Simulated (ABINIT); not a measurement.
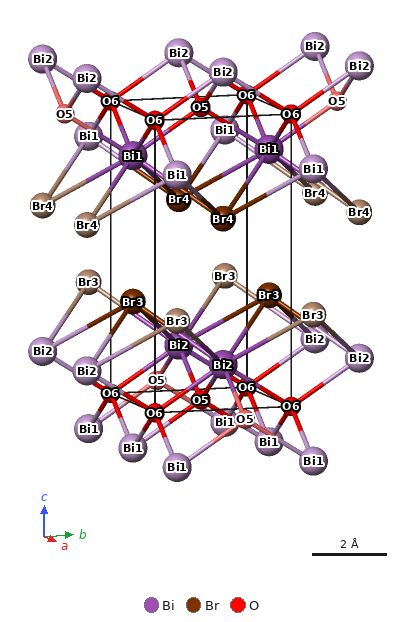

Figure 1. The structure (ball-and-stick view of the cell of the calculation, seen slightly off an axis; neighbours outside the cell are drawn fainter; atoms are numbered from 1 in the order of the input). An atom can appear more than once, as a periodic image.

## Optical-spectrum calculation, with input and output: BiBrO (part 1 of 2)

BiBrO (P4/nmm, 6 atoms in the cell), computed with Kohn-Sham DFT of a periodic cell, PBEsol, PseudoDojo NC SR PBEsol v0.4.1 standard, no spin polarisation (ABINIT 10.8.3).

The structure derives from an entry of the Crystallography Open Database.

### The program's output
```
.Version 10.8.3 of ABINIT
 DATASET    1 : space group P4/n m m (#129); Bravais tP (primitive tetrag.)
================================================================================
 Values of the parameters that define the memory need for DATASET  1.
     intxc =       0    ionmov =       0      iscf =       7    lmnmax =       6
     lnmax =       6     mgfft =      90  mpssoang =       3    mqgrid =    4123
     natom =       6  nloc_mem =       1    nspden =       1   nspinor =       1
    nsppol =       1      nsym =      16    n1xccc =    2501    ntypat =       3
    occopt =       1   xclevel =       2
       mpw =        8649          nfft =      144000          nkpt =          20
================================================================================
================================================================================

 DATASET    2 : space group P4/n m m (#129); Bravais tP (primitive tetrag.)
================================================================================
 Values of the parameters that define the memory need for DATASET  2.
     intxc =       0    ionmov =       0      iscf =      -2    lmnmax =       6
     lnmax =       6     mgfft =      90  mpssoang =       3    mqgrid =    4123
     natom =       6  nloc_mem =       1    nspden =       1   nspinor =       1
    nsppol =       1      nsym =      16    n1xccc =    2501    ntypat =       3
    occopt =       1   xclevel =       2
       mpw =        8649          nfft =      144000          nkpt =          20
================================================================================
================================================================================

 DATASET    3 : space group P4/n m m (#129); Bravais tP (primitive tetrag.)
================================================================================
 Values of the parameters that define the memory need for DATASET  3.
     intxc =       0    ionmov =       0      iscf =       7    lmnmax =       6
     lnmax =       6     mgfft =      90  mpssoang =       3    mqgrid =    4123
     natom =       6  nloc_mem =       1    nspden =       1   nspinor =       1
    nsppol =       1      nsym =      16    n1xccc =    2501    ntypat =       3
    occopt =       1   xclevel =       2
       mpw =        8649          nfft =      144000          nkpt =          20
================================================================================
================================================================================

--------------------------------------------------------------------------------
------------- Echo of variables that govern the present computation ------------
--------------------------------------------------------------------------------
 -outvars: echo values of preprocessed input variables --------
            acell      1.8897261259E+00  1.8897261259E+00  1.8897261259E+00 Bohr
              amu      2.08980370E+02  7.99040000E+01  1.59994000E+01
           diemac      6.00000000E+00
             ecut      3.60000000E+01 Hartree
           getden1          0
           getden2          1
           getden3          0
           getwfk1          0
           getwfk2          0
           getwfk3          2
             iscf1          7
             iscf2         -2
             iscf3          7
              ixc     -116133
           jdtset        1    2    3
         kptrlatt        8    0    0      0    8    0      0    0    4
          kptrlen      5.92013401E+01
            natom           6
            nband1         28
            nband2         38
            nband3         34
           nbdbuf1          0
           nbdbuf2          4
           nbdbuf3          0
           ndtset           3
            ngfft          40      40      90
             nkpt          20
            nstep1         80
            nstep2        120
            nstep3         80
             nsym          16
           ntypat           3
        optdriver1          0
        optdriver2          0
        optdriver3          8
           prtden1          1
           prtden2          0
           prtden3          1
        prtebands           0
           prteig           0
           prtevk1          0
           prtevk2          0
           prtevk3          1
            prtwf1          0
            prtwf2          1
            prtwf3          1
            rprim      3.9160000000E+00  0.0000000000E+00  0.0000000000E+00
                       0.0000000000E+00  3.9160000000E+00  0.0000000000E+00
                       0.0000000000E+00  0.0000000000E+00  8.0770000000E+00
           shiftk      5.00000000E-01  5.00000000E-01  5.00000000E-01
          spgroup         129
           tolvrs1     1.00000000E-12
           tolvrs2     0.00000000E+00
           tolvrs3     0.00000000E+00
           tolwfr1     0.00000000E+00
           tolwfr2     1.00000000E-12
           tolwfr3     0.00000000E+00
            typat      1  1  2  2  3  3
         wfk_task1          0
         wfk_task2          0
         wfk_task3          7
           xangst      1.9580000000E+00  0.0000000000E+00  6.8331420000E+00
                       0.0000000000E+00  1.9580000000E+00  1.2438580000E+00
                       1.9580000000E+00  0.0000000000E+00  2.8027190000E+00
                       0.0000000000E+00  1.9580000000E+00  5.2742810000E+00
                       1.9580000000E+00  1.9580000000E+00  0.0000000000E+00
                       0.0000000000E+00  0.0000000000E+00  0.0000000000E+00
            xcart      3.7000837545E+00  0.0000000000E+00  1.2912766959E+01
                       0.0000000000E+00  3.7000837545E+00  2.3505509595E+00
                       3.7000837545E+00  0.0000000000E+00  5.2963713179E+00
                       0.0000000000E+00  3.7000837545E+00  9.9669466011E+00
                       3.7000837545E+00  3.7000837545E+00  0.0000000000E+00
                       0.0000000000E+00  0.0000000000E+00  0.0000000000E+00
             xred      5.0000000000E-01  0.0000000000E+00  8.4600000000E-01
                       0.0000000000E+00  5.0000000000E-01  1.5400000000E-01
                       5.0000000000E-01  0.0000000000E+00  3.4700000000E-01
                       0.0000000000E+00  5.0000000000E-01  6.5300000000E-01
                       5.0000000000E-01  5.0000000000E-01  0.0000000000E+00
                       0.0000000000E+00  0.0000000000E+00  0.0000000000E+00
            znucl       83.00000   35.00000    8.00000

================================================================================

 chkinp: Checking input parameters for consistency, jdtset=   1.

 chkinp: Checking input parameters for consistency, jdtset=   2.

 chkinp: Checking input parameters for consistency, jdtset=   3.

================================================================================
== DATASET  1 ==================================================================

--- !DatasetInfo
iteration_state: {dtset: 1, }
dimensions: {natom: 6, nkpt: 20, mband: 28, nsppol: 1, nspinor: 1, nspden: 1, mpw: 8649, }
cutoff_energies: {ecut:  36.0, pawecutdg:  -1.0, }
electrons: {nelect:   5.60000000E+01, charge:   0.00000000E+00, occopt:   1.00000000E+00, tsmear:   1.00000000E-02, }
meta: {optdriver: 0, ionmov: 0, optcell: 0, iscf: 7, paral_kgb: 0, }
...

 Real(R)+Recip(G) space primitive vectors, cartesian coordinates (Bohr,Bohr^-1):
 R(1)=  7.4001675  0.0000000  0.0000000  G(1)=  0.1351321  0.0000000  0.0000000
 R(2)=  0.0000000  7.4001675  0.0000000  G(2)=  0.0000000  0.1351321  0.0000000
 R(3)=  0.0000000  0.0000000 15.2633179  G(3)=  0.0000000  0.0000000  0.0655166
 Unit cell volume ucvol=  8.3585713E+02 bohr^3
 Angles (23,13,12)=  9.00000000E+01  9.00000000E+01  9.00000000E+01 degrees

 getcut: wavevector=  0.0000  0.0000  0.0000  ngfft=  40  40  90
         ecut(hartree)=     36.000   => boxcut(ratio)=   2.00125

--- Pseudopotential description ------------------------------------------------
- pspini: atom type   1  psp file is ./Bi.upf
  83.00000  15.00000  180301                  znucl, zion, pspdat
12 -116133 2 -1 1472                          pspcod,pspxc,lmax,lloc,mmax
     nproj     2     2     2

- pspini: atom type   2  psp file is ./Br.upf
  35.00000   7.00000  180301                  znucl, zion, pspdat
12 -116133 2 -1 1098                          pspcod,pspxc,lmax,lloc,mmax
     nproj     2     2     2

- pspini: atom type   3  psp file is ./O.upf
   8.00000   6.00000  180301                  znucl, zion, pspdat
12 -116133 2 -1 936                           pspcod,pspxc,lmax,lloc,mmax
     nproj     2     2     1

   6.72887108E+03                                ecore*ucvol(ha*bohr**3)
--------------------------------------------------------------------------------

================================================================================

--- !BeginCycle
iteration_state: {dtset: 1, }
solver: {iscf: 7, nstep: 80, nline: 4, wfoptalg: 0, }
tolerances: {tolvrs: 1.00E-12, }
...

     iter   Etot(hartree)      deltaE(h)  residm     vres2
 ETOT  1  -227.33309386033    -2.273E+02 2.903E-01 7.220E+02
 ETOT  2  -228.29615393184    -9.631E-01 1.102E-02 1.236E+03
 ETOT  3  -228.34786134985    -5.171E-02 4.451E-04 5.347E+00
 ETOT  4  -228.34508312015     2.778E-03 2.866E-05 5.468E+01
 ETOT  5  -228.34691596914    -1.833E-03 9.076E-05 2.280E+01
 ETOT  6  -228.34922650731    -2.311E-03 2.026E-05 1.742E-01
 ETOT  7  -228.34924078358    -1.428E-05 2.562E-07 9.552E-02
 ETOT  8  -228.34924668930    -5.906E-06 3.653E-08 5.387E-03
 ETOT  9  -228.34924713006    -4.408E-07 2.954E-09 2.773E-05
 ETOT 10  -228.34924713334    -3.281E-09 2.183E-10 8.648E-07
 ETOT 11  -228.34924713340    -6.173E-11 2.295E-12 3.095E-07
 ETOT 12  -228.34924713340    -5.429E-12 5.288E-13 2.120E-08
 ETOT 13  -228.34924713341    -8.839E-12 2.558E-14 1.505E-10
 ETOT 14  -228.34924713342    -1.040E-11 2.099E-15 2.811E-11
 ETOT 15  -228.34924713341     1.560E-11 2.184E-16 1.212E-12
 ETOT 16  -228.34924713341    -5.059E-12 1.968E-17 1.950E-14

 At SCF step   16       vres2   =  1.95E-14 < tolvrs=  1.00E-12 =>converged.

 Cartesian components of stress tensor (hartree/bohr^3)
  sigma(1 1)= -6.66624576E-07  sigma(3 2)=  0.00000000E+00
  sigma(2 2)= -6.66624576E-07  sigma(3 1)=  0.00000000E+00
  sigma(3 3)= -8.33458246E-06  sigma(2 1)=  0.00000000E+00

--- !ResultsGS
iteration_state: {dtset: 1, }
comment   : Summary of ground state results
lattice_vectors:
- [  7.4001675,   0.0000000,   0.0000000, ]
- [  0.0000000,   7.4001675,   0.0000000, ]
- [  0.0000000,   0.0000000,  15.2633179, ]
lattice_lengths: [   7.40017,    7.40017,   15.26332, ]
lattice_angles: [ 90.000,  90.000,  90.000, ] # degrees, (23, 13, 12)
lattice_volume:   8.3585713E+02
convergence: {deltae: -5.059E-12, res2:  1.950E-14, residm:  1.968E-17, diffor: null, }
etotal    :  -2.28349247E+02
entropy   :   0.00000000E+00
fermie    :   1.32794550E-01
cartesian_stress_tensor: # hartree/bohr^3
- [ -6.66624576E-07,   0.00000000E+00,   0.00000000E+00, ]
- [  0.00000000E+00,  -6.66624576E-07,   0.00000000E+00, ]
- [  0.00000000E+00,   0.00000000E+00,  -8.33458246E-06, ]
pressure_GPa:   9.4812E-02
xred      :
- [  5.0000E-01,   0.0000E+00,   8.4600E-01, Bi]
- [  0.0000E+00,   5.0000E-01,   1.5400E-01, Bi]
- [  5.0000E-01,   0.0000E+00,   3.4700E-01, Br]
- [  0.0000E+00,   5.0000E-01,   6.5300E-01, Br]
- [  5.0000E-01,   5.0000E-01,   0.0000E+00,  O]
- [  0.0000E+00,   0.0000E+00,   0.0000E+00,  O]
cartesian_forces: # hartree/bohr
- [ -0.00000000E+00,  -0.00000000E+00,  -4.80007958E-03, ]
- [ -0.00000000E+00,  -0.00000000E+00,   4.80007958E-03, ]
- [ -0.00000000E+00,  -0.00000000E+00,  -2.53648041E-03, ]
- [ -0.00000000E+00,  -0.00000000E+00,   2.53648041E-03, ]
- [ -0.00000000E+00,  -0.00000000E+00,   7.22801448E-20, ]
- [ -0.00000000E+00,  -0.00000000E+00,   7.22801448E-20, ]
force_length_stats: {min:   7.22801448E-20, max:   4.80007958E-03, mean:   2.44552000E-03, }
...

 Integrated electronic density in atomic spheres:
 ------------------------------------------------
 Atom  Sphere_radius  Integrated_density
    1        2.00000         10.67079900
    2        2.00000         10.67079900
    3        2.00000          4.19686507
    4        2.00000          4.19686507
    5        2.00000          6.13585969
    6        2.00000          6.13585969
================================================================================

 ----iterations are completed or convergence reached----

 Mean square residual over all n,k,spin=   38.567E-20; max=  19.678E-18
 reduced coordinates (array xred) for    6 atoms
       0.500000000000      0.000000000000      0.846000000000
       0.000000000000      0.500000000000      0.154000000000
       0.500000000000      0.000000000000      0.347000000000
       0.000000000000      0.500000000000      0.653000000000
       0.500000000000      0.500000000000      0.000000000000
       0.000000000000      0.000000000000      0.000000000000
 rms dE/dt=  2.7622E-02; max dE/dt=  7.3265E-02; dE/dt below (all hartree)
    1       0.000000000000      0.000000000000      0.073265140711
    2       0.000000000000      0.000000000000     -0.073265140711
    3       0.000000000000      0.000000000000      0.038715106915
    4       0.000000000000      0.000000000000     -0.038715106915
    5       0.000000000000      0.000000000000      0.000000000000
    6       0.000000000000      0.000000000000      0.000000000000
```
